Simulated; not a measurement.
Single-point calculation of Ge (part 1 of 3)

Ge (defect cell, 53 atoms in the cell), computed with DFT PBE, scalar-relativistic, plane waves, PAW, spin-polarised.

The structure derives from an entry of the Crystallography Open Database.

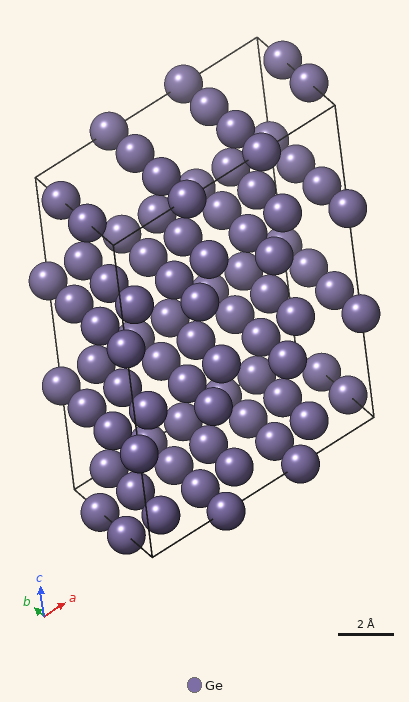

The structure (spheres-only view of the cell of the calculation, seen slightly off an axis). An atom can appear more than once, as a periodic image.

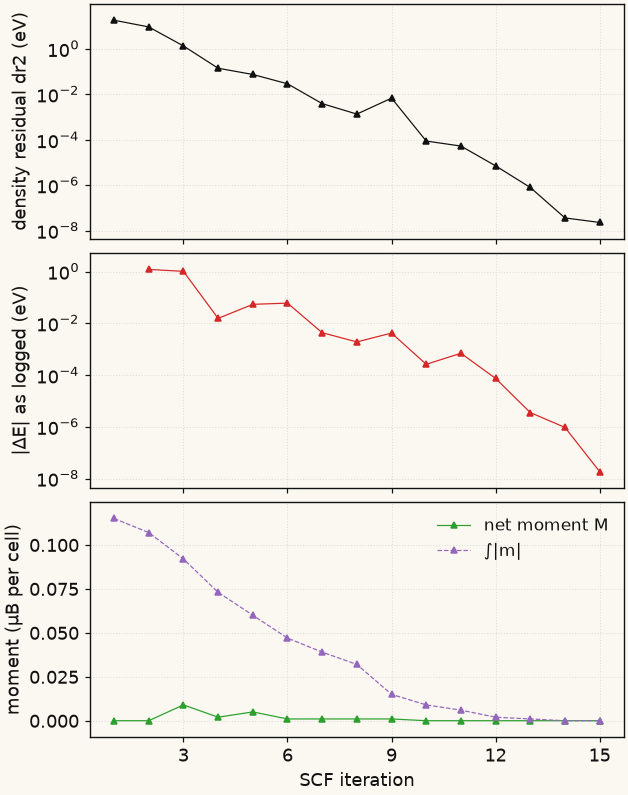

Convergence of the self-consistent field: density residual dr2, size of the energy change and magnetic moment against the SCF iteration. The residual comes down, with one marked jump up, by a factor of about 5, at step 9. The net moment stays at 0.0 μB per cell, and ∫|m| falls to zero.

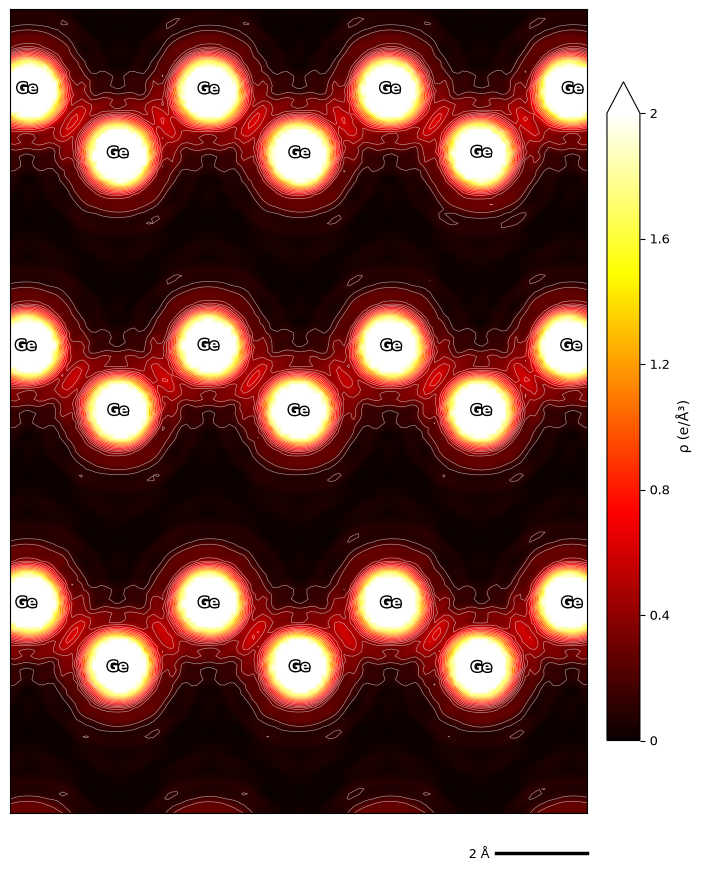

Valence electron density on the (011̄) plane of the calculation cell. The section cuts through Ge sites. Ge–Ge (2.45 Å): ρ is about 0.65 e/Å³ halfway, with its minimum of 0.44 e/Å³ about 1.0 Å from Ge. Ge–Ge (2.49 Å): the density is about 0.56 e/Å³ at the midpoint, with its minimum of 0.42 e/Å³ about 1.0 Å from Ge. The density dies away to nearly zero in the voids. The fields are those of the smooth PAW valence density.

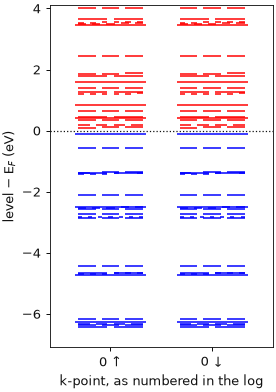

Kohn–Sham levels near the Fermi level (dotted) at the few k-points that the log prints; levels within 0.02 eV of each other stand side by side. Among these points the highest filled and lowest empty levels are 0.20 eV apart, which is the gap on the mesh.

These pictures come from the run below.

**The input**
```yaml
crystal:
  lattice:
    - [0.0, 8.48673, 8.48673]
    - [8.48673, 0.0, 8.48673]
    - [8.48673, 8.48673, 0.0]
  atoms:
    - { symbol: Ge, position: [-0.0007907524, -0.0007455521, 0.332445938] }
    - { symbol: Ge, position: [-0.0010201068, -0.0005388623, 0.6690321585] }
    - { symbol: Ge, position: [-0.0005779417, 0.3318797217, -0.0006125176] }
    - { symbol: Ge, position: [-0.0020562009, 0.3338520298, 0.3340974293] }
    - { symbol: Ge, position: [-0.000785151, 0.3323418617, 0.6692248553] }
    - { symbol: Ge, position: [-0.00083767, 0.6684122763, -0.0007516739] }
    - { symbol: Ge, position: [-0.0006752924, 0.668252913, 0.3333789835] }
    - { symbol: Ge, position: [-0.0007217858, 0.6669392296, 0.6670061275] }
    - { symbol: Ge, position: [0.3322318234, -0.0006812328, -0.0007908084] }
    - { symbol: Ge, position: [0.3336236874, -0.0018516622, 0.3340917348] }
    - { symbol: Ge, position: [0.331817592, -0.0004416077, 0.6692269281] }
    - { symbol: Ge, position: [0.3337291826, 0.3339717288, -0.0019460572] }
    - { symbol: Ge, position: [0.3338839862, 0.3338426696, 0.3342019859] }
    - { symbol: Ge, position: [0.3335255084, 0.3336885102, 0.6663927385] }
    - { symbol: Ge, position: [0.3330303881, 0.6684090258, -0.0006254442] }
    - { symbol: Ge, position: [0.3336073384, 0.6666250193, 0.3335183475] }
    - { symbol: Ge, position: [0.3334329867, 0.6666972111, 0.6664101022] }
    - { symbol: Ge, position: [0.6682081684, -0.000448597, -0.0008503833] }
    - { symbol: Ge, position: [0.6683706263, -0.0006173517, 0.3328950286] }
    - { symbol: Ge, position: [0.6668174377, -0.000631581, 0.6667910627] }
    - { symbol: Ge, position: [0.6685122728, 0.3329996687, -0.000872423] }
    - { symbol: Ge, position: [0.6664111312, 0.3336694492, 0.3334393957] }
    - { symbol: Ge, position: [0.6663493911, 0.333847416, 0.6662766751] }
    - { symbol: Ge, position: [0.6670387055, 0.666936804, -0.0007755209] }
    - { symbol: Ge, position: [0.6663966335, 0.6666277901, 0.3334874168] }
    - { symbol: Ge, position: [0.6667696488, 0.6671981595, 0.6668085471] }
    - { symbol: Ge, position: [0.0815296814, 0.0812027562, 0.0814632468], spin: 0.2 }
    - { symbol: Ge, position: [0.0846639226, 0.0849337213, 0.415180177] }
    - { symbol: Ge, position: [0.081167887, 0.081713675, 0.7555507606], spin: 0.2 }
    - { symbol: Ge, position: [0.0848015714, 0.4147824413, 0.0850020686] }
    - { symbol: Ge, position: [0.084960916, 0.4145764594, 0.4154852313] }
    - { symbol: Ge, position: [0.0839852768, 0.4174360875, 0.7493890741] }
    - { symbol: Ge, position: [0.0833112764, 0.7500319684, 0.0834532031], spin: 0.2 }
    - { symbol: Ge, position: [0.0841685492, 0.749450721, 0.4174348013] }
    - { symbol: Ge, position: [0.0839961836, 0.7496274703, 0.7492198978] }
    - { symbol: Ge, position: [0.4143912385, 0.0850763429, 0.0849810897] }
    - { symbol: Ge, position: [0.4146481135, 0.0849469063, 0.4153725355] }
    - { symbol: Ge, position: [0.4172769078, 0.0841337164, 0.7492031984] }
    - { symbol: Ge, position: [0.4149217311, 0.4148019209, 0.0851211382] }
    - { symbol: Ge, position: [0.4171311189, 0.4173676472, 0.4170343308] }
    - { symbol: Ge, position: [0.4170765005, 0.4174341306, 0.7484565691] }
    - { symbol: Ge, position: [0.4174820601, 0.7494867323, 0.0839479422] }
    - { symbol: Ge, position: [0.4171730371, 0.7487263445, 0.4171220681] }
    - { symbol: Ge, position: [0.4171367547, 0.7496836245, 0.7492677158] }
    - { symbol: Ge, position: [0.7511807044, 0.0831168458, 0.0827281115], spin: 0.2 }
    - { symbol: Ge, position: [0.7493204854, 0.0842083894, 0.417156031] }
    - { symbol: Ge, position: [0.7491241052, 0.0843944763, 0.7490500221] }
    - { symbol: Ge, position: [0.7495074251, 0.4173447716, 0.0838643348] }
    - { symbol: Ge, position: [0.7484690524, 0.4174033547, 0.4169769712] }
    - { symbol: Ge, position: [0.749329956, 0.4176785417, 0.7490700214] }
    - { symbol: Ge, position: [0.7492438883, 0.7495978003, 0.0840247549] }
    - { symbol: Ge, position: [0.7493506907, 0.7494918279, 0.4171460812] }
    - { symbol: Ge, position: [0.7500837441, 0.7502069043, 0.7498614324] }
magnetization:
  spin_polarized: true
basis:
  ecutwfc: 420
  fft_grid_basis: typed
kpoints:
  mp_grid: { grid: [1, 1, 1] }
hamiltonian:
  xc: pbe
  pseudopotentials: { kind: paw }
scf:
  occupations: { method: gaussian, width: 0.05 }
output:
  forces: true
  stress: false
  eigenvalues: true
  bader: true
  write_density: true
  volumetric_format: npy
  populations: true
```

Launch command:
```bash
dft run input.yaml --threads 8 --pin off --max-ram 16384MiB --backend cpu --events-out ev --progress --plain --runs-dir out
```

**Output**
```
Engine: dft, x86_64-unknown-linux-gnu
Pseudopotentials: kind: paw
Pseudopotential: Ge, paw, valence charge 14, recommended cutoff 420 eV (normal), Ge.paw
Functional definition: PBE
  parameter kappa = 0.804
  parameter beta = 0.06672455060314922
  exchange = pbe_x(kappa = kappa, mu = beta*pi^2/3)
  correlation = pbe_c(beta = beta)
Crystal: 53 atoms, lattice volume = 1222.506 Å³
Basis set: ecut = 420 eV, 23973 PW (Γ), exchange–correlation on 162×162×162 points (8 copies of the dense FFT grid, shifted against one another)
Bands: 446, of which v1, the nominal top of the filled ones, is band 371 counted from 1 (370 counted from 0)
Symmetry: 1 space group operations
Space group: P1 (ITA 1), of the structure as read, at distance tolerance 1.1e-4 Å
Magnetic group: BNS 1.1 (UNI 1), of the structure as read, at distance tolerance 1.1e-4 Å
k-points: 1
Non-local potential: Ge, projectors of the file, l = 0: 2, l = 1: 2, l = 2: 3, l = 3: 1
PAW form: soft (Blöchl's): semilocal exchange-correlation on the pseudo side does not see the compensation charge
PAW one-centre angular grid: Ge, 590 points (default); XC on 64 Gauss nodes
Initial density: superposition of atomic densities (chi_scale 0.1, normalization cell)
Starting moments: Σ|m| = 0.8 μB on 4 of 53 sites
Initial wavefunctions: pseudopotential atomic-orbital guess
Functional: x = pbe(κ = 0.804, μ = 0.2195149727645171), c = pbe(β = 0.06672455060314922)
iter 1 solved again at ethr=2.47e-3 eV; its pass at ethr=3.10e-3 eV (dr2=1.83e1 eV) is discarded
```

Time and hardware: the run behind this (53 atoms in its input) needed 2 min of wall time on 8 threads of AMD EPYC 7R43 (Zen 3), with a peak memory of 3.2 GiB. The host was shared, so the time is rough. The program was a development build.
